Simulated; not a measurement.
System: MoS₂, space group R3m (No. 160).

The given structure:
```yaml
crystal:
  lattice:
    - [1.57655, 0.91022, 5.99626]
    - [-1.57655, 0.91022, 5.99626]
    - [0.00000, -1.82045, 5.99626]
  atoms:
    - { symbol: Mo, position: [0.00008, 0.00008, 0.00008] }
    - { symbol: S, position: [0.24654, 0.24654, 0.24654] }
    - { symbol: S, position: [0.42038, 0.42038, 0.42038] }
```

Calculation: third-order Birch-Murnaghan fit to density functional energies at scaled volumes of the given relaxed cell, shape and atoms relaxed at each volume (as far as symmetry leaves them free); energies count from the fitted minimum; plane waves with PAW datasets, Γ-centred k mesh. Level: PBE with D3(BJ), no spin polarisation.

```tsv
setting	value
wave cutoff	420 eV
k mesh	12×12×12
occupations	Gaussian
smearing width	0.02 eV
```

Predict the energy above the minimum and pressure against volume. The volume takes the values 15.144, 15.661, 16.177, 16.693, 17.209, 17.726, 18.242, 18.930 Å³/atom.

A third-order Birch–Murnaghan fit gives V0 = 17.22 Å³/atom, B0 = 44.7 GPa. The energy above the minimum is 57.2 meV/atom at volume 15.144 Å³/atom and 15.7 meV/atom at 18.930 Å³/atom; the lowest computed point is at volume 17.209 Å³/atom (−0.1 meV/atom). The pressure falls from 10.84 GPa at volume 15.144 Å³/atom to −2.29 GPa at 18.930 Å³/atom, and changes sign near 17.21 Å³/atom.

```tsv
volume (Å³/atom)	energy above the minimum (meV/atom)	pressure (GPa)
15.144	57.2	10.84
15.661	28.7	6.99
16.177	11.3	3.97
16.693	2.5	1.67
17.209	-0.1	0.00
17.726	1.9	-1.16
18.242	6.7	-1.85
18.930	15.7	-2.29
```

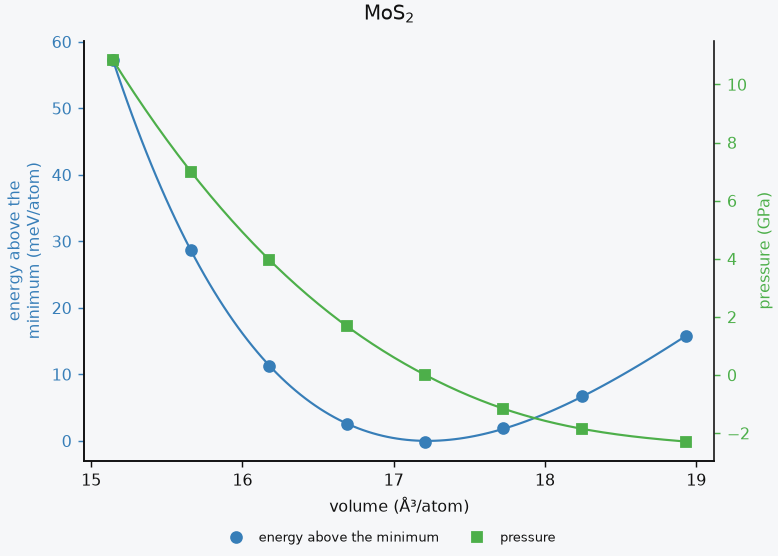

Caveats: a crossing between the sampled k points may be missed; pressure derivative unusual.

Wall times with 3 atoms in the input, where recorded: PBE+D3(BJ) fixed-volume relaxation (7 runs), 71 s to 1.9 min each; PBE+D3(BJ) cell relaxation, 1.8 min. They ran on one thread of Arm Neoverse V2. Launch command: `dft run input.yaml --threads 1 --pin off --max-ram 2560MiB --backend cpu --events-out ev --progress --plain --runs-dir out`. This isn't a like-for-like benchmark. The hosts were shared with other jobs. The program was a development build.
